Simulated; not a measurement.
ZnS$_{2}$

```cif
data_structure
_symmetry_space_group_name_H-M 'P 1'
_symmetry_Int_Tables_number 1
_cell_length_a 5.8277
_cell_length_b 5.8277
_cell_length_c 5.8277
_cell_angle_alpha 90.000
_cell_angle_beta 90.000
_cell_angle_gamma 90.000
_cell_volume 197.92
loop_
_atom_site_label
_atom_site_type_symbol
_atom_site_fract_x
_atom_site_fract_y
_atom_site_fract_z
_atom_site_occupancy
Zn1 Zn 0.50000 0.50000 0.00000 1
Zn2 Zn 0.50000 0.00000 0.50000 1
Zn3 Zn 0.00000 0.50000 0.50000 1
Zn4 Zn 0.00000 0.00000 0.00000 1
S1 S 0.10237 0.89763 0.39763 1
S2 S 0.89763 0.39763 0.10237 1
S3 S 0.39763 0.10237 0.89763 1
S4 S 0.60237 0.60237 0.60237 1
S5 S 0.89763 0.10237 0.60237 1
S6 S 0.10237 0.60237 0.89763 1
S7 S 0.60237 0.89763 0.10237 1
S8 S 0.39763 0.39763 0.39763 1
```

Space group Pa-3; a cell that goes back to a database of computed crystals (as listed there, or changed since), not necessarily the ambient phase.

Method: DFT LDA, scalar-relativistic, plane waves, PAW.

The density is the valence pseudo-density of a PAW calculation; it isn't the true density close to the nuclei.

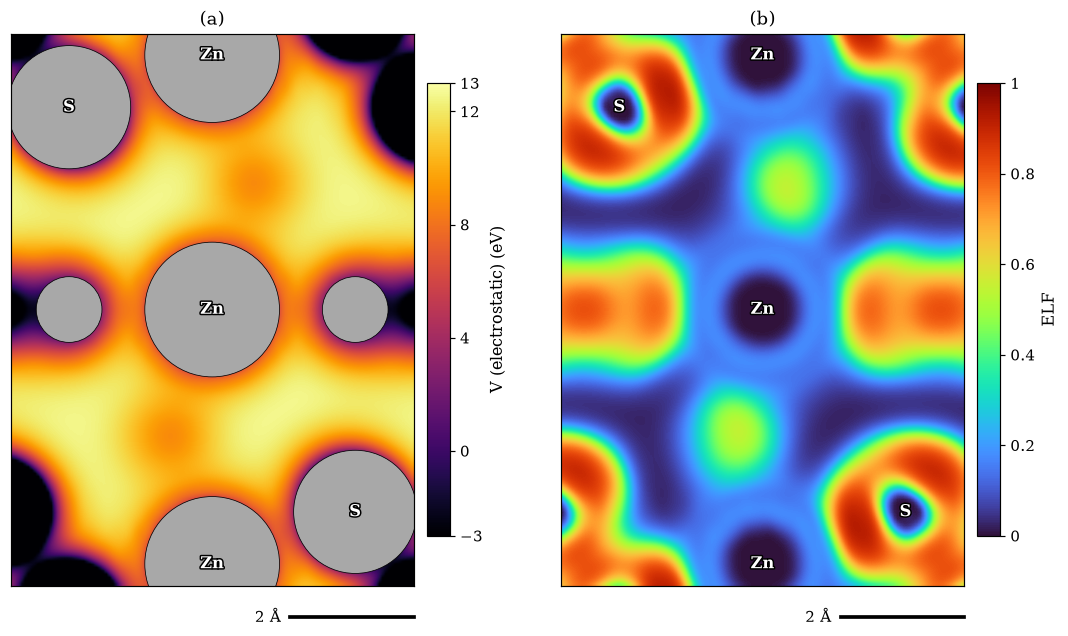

Figure 1. (a) electrostatic potential (local pseudopotential plus Hartree) felt by an electron; (b) electron localisation function on the (110) plane of the conventional cell. Grey discs cover the atomic cores in the potential map.

Q: Interpret the plot.

A: The plane passes through Zn and S nuclei. Atoms just off the plane (S, 0.8 Å away) can leave unmarked features too. Zn–S (2.47 Å): the ELF peaks at about 0.90 in the valence shell of S, 0.8 Å from its nucleus, and is about 0.50 at the midpoint. Outside the cores the potential energy rises away from the atoms and is highest about 2.0 Å from the nearest atoms; its zero is arbitrary.

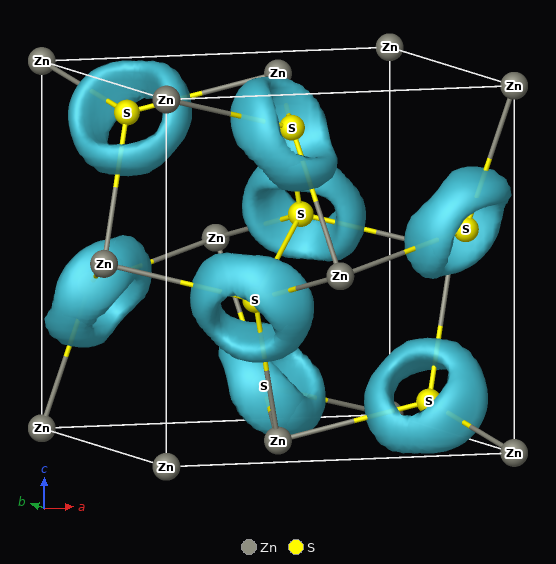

Figure 2. Isosurface of the electron localisation function at 0.85 (cyan), seen slightly off an axis. Core shells and regions of very low density are left out. Sticks mark near contacts.

Q: Identify the bonds, lone pairs and shells in this picture.

A: The ELF exceeds this value in eight regions wrapped around S (the valence shell of each), counted in one cell of 12 atoms. Regions shared between cells count once.


S–S (2.07 Å): the ELF peaks at about 0.80 between the atoms; localised, covalent bonding.

Q: Does the calculation give a band gap?

A: It is gapped, with a Kohn–Sham gap of 1.3 eV on the k-point mesh, an upper bound to the gap of this method.

The LDA cell relaxation behind this (12 atoms in its input) took 99 s on 4 threads of Arm Neoverse N1, with a peak memory of 0.88 GiB. The command was `dft run input.yaml --threads 4 --pin off --max-ram 8192MiB --backend cpu --events-out ev --progress --plain --runs-dir out`. The host was shared, and the program was a development build.
